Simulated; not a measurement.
## Cu₁₀N: geometry relaxation (part 3 of 3)

Continued. System: Cu₁₀N (slab, 11 atoms in the cell). Method: DFT LDA, scalar-relativistic, plane waves, PAW, no spin polarisation; cutoff 420 eV, 8×8×1 k-mesh, Gaussian smearing of 0.1 eV. The structure derives from an entry of the Crystallography Open Database. The input holds or restrains some coordinates.

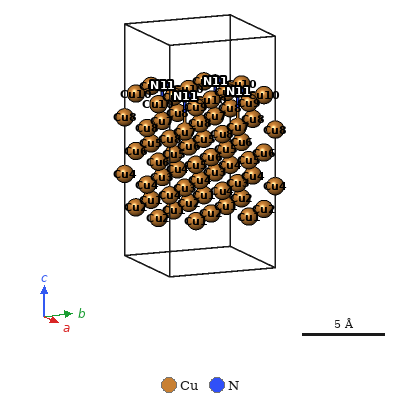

*The geometry at step 4 of the log (ball-and-stick view of the 2 × 2 repeat of the cell, with the vacuum cut short, seen slightly off an axis; atoms are numbered from 1 in the order of the input).*

## Trajectory as extended XYZ (Å, eV, eV/Å), 7 frames, from step=1 to step=7
```
11
Lattice="3.5186 0.0000 0.0000 0.0000 3.5186 0.0000 0.0000 0.0000 26.0373" Properties=species:S:1:pos:R:3:forces:R:3 step=1 energy=-65926.52024
Cu    0.0000    1.7593    8.5000    0.0000   0.0000   0.2491
Cu    1.7593    0.0000    8.5000    0.0000   0.0000   0.2491
Cu    1.7593    1.7593   10.2593    0.0000   0.0000  -0.3212
Cu    0.0000    0.0000   10.2593    0.0000   0.0000  -0.2631
Cu    0.0000    1.7593   12.0135    0.0000   0.0000   0.0197
Cu    1.7593    0.0000   12.0135    0.0000   0.0000   0.0197
Cu    1.7593    1.7593   13.7720    0.0000   0.0000  -0.4270
Cu    0.0000    0.0000   13.7720    0.0000   0.0000  -0.3498
Cu    0.0000    1.7593   15.4630    0.0000   0.0000   1.9754
Cu    1.7593    0.0000   15.4630    0.0000   0.0000   1.9754
N     1.7593    1.7593   16.4830    0.0000   0.0000  -3.1269
11
Lattice="3.5186 0.0000 0.0000 0.0000 3.5186 0.0000 0.0000 0.0000 26.0373" Properties=species:S:1:pos:R:3:forces:R:3 step=2 energy=-65926.90463
Cu    0.0000    1.7593    8.5000    0.0000   0.0000   0.2482
Cu    1.7593    0.0000    8.5000    0.0000   0.0000   0.2482
Cu    1.7593    1.7593   10.2593    0.0000   0.0000  -0.3239
Cu    0.0000    0.0000   10.2593    0.0000   0.0000  -0.2661
Cu    0.0000    1.7593   12.0167    0.0000   0.0000   0.0316
Cu    1.7593    0.0000   12.0167    0.0000   0.0000   0.0316
Cu    1.7593    1.7593   13.7749    0.0000   0.0000  -0.3455
Cu    0.0000    0.0000   13.7790    0.0000   0.0000  -0.2743
Cu    0.0000    1.7593   15.4954    0.0000   0.0000   1.6115
Cu    1.7593    0.0000   15.4954    0.0000   0.0000   1.6115
N     1.7593    1.7593   16.3869    0.0000   0.0000  -2.5729
11
Lattice="3.5186 0.0000 0.0000 0.0000 3.5186 0.0000 0.0000 0.0000 26.0373" Properties=species:S:1:pos:R:3:forces:R:3 step=3 energy=-65927.55225
Cu    0.0000    1.7593    8.5000    0.0000   0.0000   0.2700
Cu    1.7593    0.0000    8.5000    0.0000   0.0000   0.2700
Cu    1.7593    1.7593   10.2593    0.0000   0.0000  -0.3199
Cu    0.0000    0.0000   10.2593    0.0000   0.0000  -0.2475
Cu    0.0000    1.7593   12.0233    0.0000   0.0000   0.0172
Cu    1.7593    0.0000   12.0233    0.0000   0.0000   0.0172
Cu    1.7593    1.7593   13.7751    0.0000   0.0000  -0.0459
Cu    0.0000    0.0000   13.7895    0.0000   0.0000   0.0030
Cu    0.0000    1.7593   15.5914    0.0000   0.0000   0.8414
Cu    1.7593    0.0000   15.5914    0.0000   0.0000   0.8414
N     1.7593    1.7593   16.1920    0.0000   0.0000  -1.6460
11
Lattice="3.5186 0.0000 0.0000 0.0000 3.5186 0.0000 0.0000 0.0000 26.0373" Properties=species:S:1:pos:R:3:forces:R:3 step=4 energy=-65927.82448
Cu    0.0000    1.7593    8.5000    0.0000   0.0000   0.2802
Cu    1.7593    0.0000    8.5000    0.0000   0.0000   0.2802
Cu    1.7593    1.7593   10.2593    0.0000   0.0000  -0.2845
Cu    0.0000    0.0000   10.2593    0.0000   0.0000  -0.2088
Cu    0.0000    1.7593   12.0311    0.0000   0.0000  -0.0522
Cu    1.7593    0.0000   12.0311    0.0000   0.0000  -0.0522
Cu    1.7593    1.7593   13.7765    0.0000   0.0000   0.0109
Cu    0.0000    0.0000   13.8050    0.0000   0.0000  -0.0656
Cu    0.0000    1.7593   15.6292    0.0000   0.0000   0.3532
Cu    1.7593    0.0000   15.6292    0.0000   0.0000   0.3532
N     1.7593    1.7593   15.9982    0.0000   0.0000  -0.6198
11
Lattice="3.5186 0.0000 0.0000 0.0000 3.5186 0.0000 0.0000 0.0000 26.0373" Properties=species:S:1:pos:R:3:forces:R:3 step=5 energy=-65927.86598
Cu    0.0000    1.7593    8.5000    0.0000   0.0000   0.2834
Cu    1.7593    0.0000    8.5000    0.0000   0.0000   0.2834
Cu    1.7593    1.7593   10.2593    0.0000   0.0000  -0.3537
Cu    0.0000    0.0000   10.2593    0.0000   0.0000  -0.2786
Cu    0.0000    1.7593   12.0153    0.0000   0.0000   0.0472
Cu    1.7593    0.0000   12.0153    0.0000   0.0000   0.0472
Cu    1.7593    1.7593   13.7720    0.0000   0.0000   0.0152
Cu    0.0000    0.0000   13.7929    0.0000   0.0000  -0.0181
Cu    0.0000    1.7593   15.6553    0.0000   0.0000   0.1506
Cu    1.7593    0.0000   15.6553    0.0000   0.0000   0.1506
N     1.7593    1.7593   15.9391    0.0000   0.0000  -0.3276
11
Lattice="3.5186 0.0000 0.0000 0.0000 3.5186 0.0000 0.0000 0.0000 26.0373" Properties=species:S:1:pos:R:3:forces:R:3 step=6 energy=-65927.87788
Cu    0.0000    1.7593    8.5000    0.0000   0.0000   0.2899
Cu    1.7593    0.0000    8.5000    0.0000   0.0000   0.2899
Cu    1.7593    1.7593   10.2593    0.0000   0.0000  -0.3076
Cu    0.0000    0.0000   10.2593    0.0000   0.0000  -0.2362
Cu    0.0000    1.7593   12.0254    0.0000   0.0000  -0.0609
Cu    1.7593    0.0000   12.0254    0.0000   0.0000  -0.0609
Cu    1.7593    1.7593   13.7793    0.0000   0.0000  -0.0804
Cu    0.0000    0.0000   13.7865    0.0000   0.0000   0.0289
Cu    0.0000    1.7593   15.6659    0.0000   0.0000   0.0337
Cu    1.7593    0.0000   15.6659    0.0000   0.0000   0.0337
N     1.7593    1.7593   15.8598    0.0000   0.0000   0.0681
11
Lattice="3.5186 0.0000 0.0000 0.0000 3.5186 0.0000 0.0000 0.0000 26.0373" Properties=species:S:1:pos:R:3:forces:R:3 step=7 energy=-65927.87930
Cu    0.0000    1.7593    8.5000    0.0000   0.0000   0.2873
Cu    1.7593    0.0000    8.5000    0.0000   0.0000   0.2873
Cu    1.7593    1.7593   10.2593    0.0000   0.0000  -0.3272
Cu    0.0000    0.0000   10.2593    0.0000   0.0000  -0.2545
Cu    0.0000    1.7593   12.0206    0.0000   0.0000   0.0280
Cu    1.7593    0.0000   12.0206    0.0000   0.0000   0.0280
Cu    1.7593    1.7593   13.7828    0.0000   0.0000  -0.0165
Cu    0.0000    0.0000   13.7982    0.0000   0.0000   0.0009
Cu    0.0000    1.7593   15.6876    0.0000   0.0000  -0.0117
Cu    1.7593    0.0000   15.6876    0.0000   0.0000  -0.0117
N     1.7593    1.7593   15.8875    0.0000   0.0000  -0.0103
```

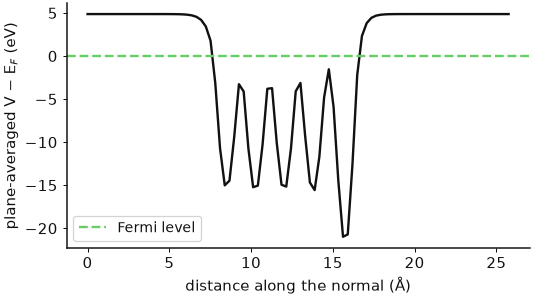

*Plane average of the electrostatic potential energy of an electron across the cell, from the Fermi level.*

The vacuum level lies 4.88 eV above the Fermi level.

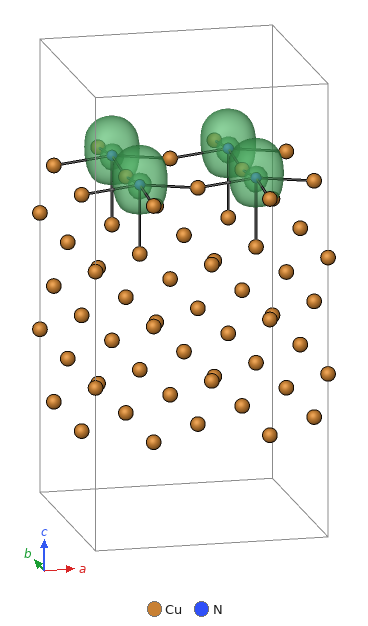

*Isosurface of the electron localisation function at 0.55 (green), seen slightly off an axis. Only the valence region is drawn (cores and ρ < 0.01 e/Å³ removed). Sticks mark near contacts.*

Counts are for one cell; the picture repeats the cell along the surface. Profiles from the grid: Cu–N (1.77 Å): the ELF is about 0.35 at the midpoint; a polar contact without a shared pair, in a metal. The fields are those of the smooth PAW valence density.

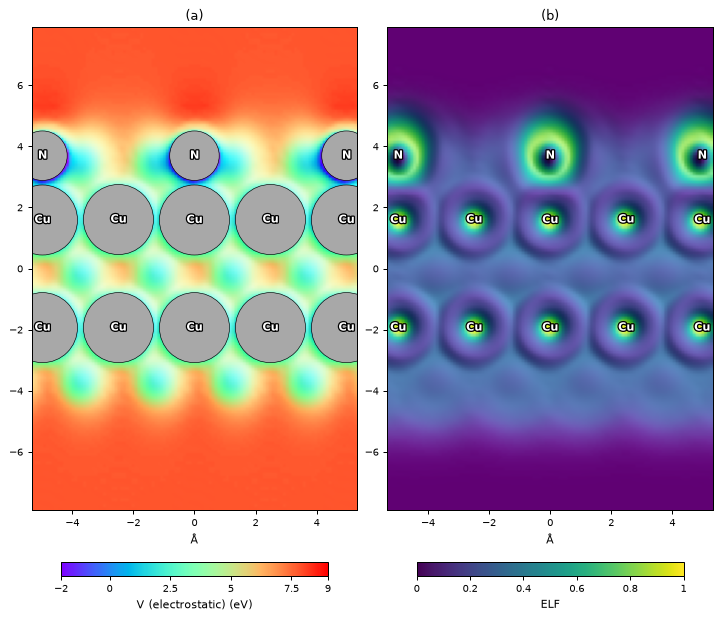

*(a) electrostatic potential (local pseudopotential plus Hartree) felt by an electron; (b) electron localisation function on the (110) plane of the calculation cell, a cut from vacuum to vacuum. Grey discs, where drawn, cover atomic cores.*

The plane passes through Cu and N nuclei. The strong features right at Cu lie inside the PAW spheres (semicore, d or f shells) and say nothing about bonding.

The run was set up as follows.

## Input
```yaml
crystal:
  lattice:
    - [3.518637985, 0.0, 0.0]
    - [0.0, 3.518637985, 0.0]
    - [0.0, 0.0, 26.03727597]
  atoms:
    - { symbol: Cu, position: [0.0, 0.5, 0.3264550412] }
    - { symbol: Cu, position: [0.5, 0.0, 0.3264550412] }
    - { symbol: Cu, position: [0.5, 0.5, 0.3940242828] }
    - { symbol: Cu, position: [0.0, 0.0, 0.3940242828] }
    - { symbol: Cu, position: [0.0, 0.5, 0.4613954451] }
    - { symbol: Cu, position: [0.5, 0.0, 0.4613954451] }
    - { symbol: Cu, position: [0.5, 0.5, 0.5289327927] }
    - { symbol: Cu, position: [0.0, 0.0, 0.5289327927] }
    - { symbol: Cu, position: [0.0, 0.5, 0.5938786001] }
    - { symbol: Cu, position: [0.5, 0.0, 0.5938786001] }
    - { symbol: "N", position: [0.5, 0.5, 0.633053205] }
basis:
  ecutwfc: 420
kpoints:
  mp_grid: { grid: [8, 8, 1] }
hamiltonian:
  xc: lda
scf:
  occupations: { method: gaussian, width: 0.1 }
output:
  forces: true
  eigenvalues: true
  write_density: true
  write_potential: true
  elf: true
  volumetric_format: npy
relax:
  adjacent_minimum: "off"
  f_tol: 0.03
  max_steps: 70
  constraints: [{ sites: [0, 1, 2, 3] }]
efield:
  axis: 3
  dipole_correction: true
```

Launch command:
```bash
dft run input.yaml --threads 2 --pin off --max-ram 5120MiB --backend cpu --events-out ev --progress --plain --runs-dir out
```

## Summary

| quantity | value |
| --- | --- |
| outcome | converged under the restraints of the input |
| electrons treated | 195 |
| free energy | −65927.8793 eV |
| work function, top face | 4.88 eV |
| work function, bottom face | 4.88 eV |
| Fermi energy | 3.265 eV |
| gap on the k-point mesh | none (metallic) |
| final volume | 322.36 Å³ |
| work function (upper face) | 4.88 eV |
| largest force (length of the vector) at the end, held atoms and coordinates included | 0.327 eV/Å |
| hardware | 2 threads of Intel Xeon @ 2.10GHz (Emerald Rapids), 189 GiB of memory available, shared host |
| wall time | 6 min (CPU time 12 min) |
| peak memory | 0.95 GiB |

## Remarks

Warnings of the run: the exchange-correlation potential is rough where the density is thin. The cell holds an odd number of electrons but the run has no spin polarisation.
